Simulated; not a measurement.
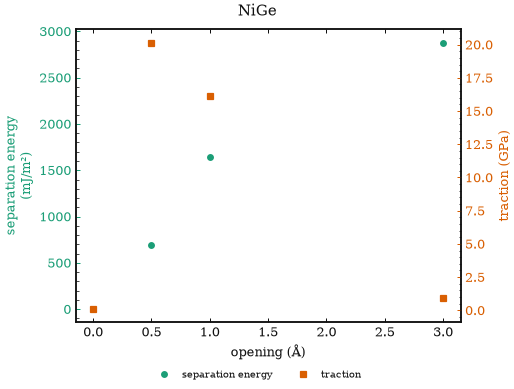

The picture above shows the separation energy and traction against opening for NiGe, space group Pnma (No. 62).

Starting cell:
```xyz
16
Lattice="-5.3967 0.0000 0.0000 0.0000 -3.4809 0.0000 0.0000 0.0000 11.6922" Properties=species:S:1:pos:R:3 pbc="T T T"
Ni   -0.0309   -0.8702    9.8809
Ni   -0.0309   -0.8702    4.0349
Ni   -5.3658   -2.6107    1.8112
Ni   -5.3658   -2.6107    7.6573
Ni   -2.6675   -2.6107    1.1118
Ni   -2.6675   -2.6107    6.9579
Ni   -2.7292   -0.8702   10.5803
Ni   -2.7292   -0.8702    4.7343
Ge   -1.0236   -0.8702    0.5111
Ge   -1.0236   -0.8702    6.3572
Ge   -4.3731   -2.6107   11.1810
Ge   -4.3731   -2.6107    5.3349
Ge   -1.6747   -2.6107    9.2803
Ge   -1.6747   -2.6107    3.4342
Ge   -3.7219   -0.8702    2.4119
Ge   -3.7219   -0.8702    8.2580
```

Method: rigid opening of a crystal across a plane by lengthening cell vector c along the normal, one cut a cell, unrelaxed, by plane-wave density functional theory with PAW datasets, free energies less that of the undisturbed cell; scalar-relativistic. Level: PBE, no spin polarisation.

| setting | value |
| --- | --- |
| wave cutoff | 420 eV |
| k mesh | 7×11×4 |
| occupations | Gaussian |
| smearing width | 0.15 eV |
| k shift | (0, 0, 0) (mesh steps) |
| start | relaxed |
| height of the cut | 0 (fraction of cell vector c) |

### How does the separation energy vary with opening?

It rises from 0.0 mJ/m² at opening 0.0 Å to 2879.4 mJ/m² at 3.0 Å.

### What does the traction do across the range?

It goes from 0.09 GPa at opening 0.0 Å to 0.91 GPa at 3.0 Å, not monotonically, with a high of 20.16 GPa at 0.5 Å.

Limits of the calculation: no spin polarisation, a magnetic state may lie lower.

Cost: 4 of the runs behind this (PBE single point; inputs of 16 atoms) took 87 s to 2.7 min of wall time each, on 2 threads of Arm Neoverse V1. Launch command: `dft run input.yaml --threads 2 --pin off --max-ram 5120MiB --backend cpu --events-out ev --progress --plain --runs-dir out`. The hosts were shared, so the times are rough. The program was a development build.
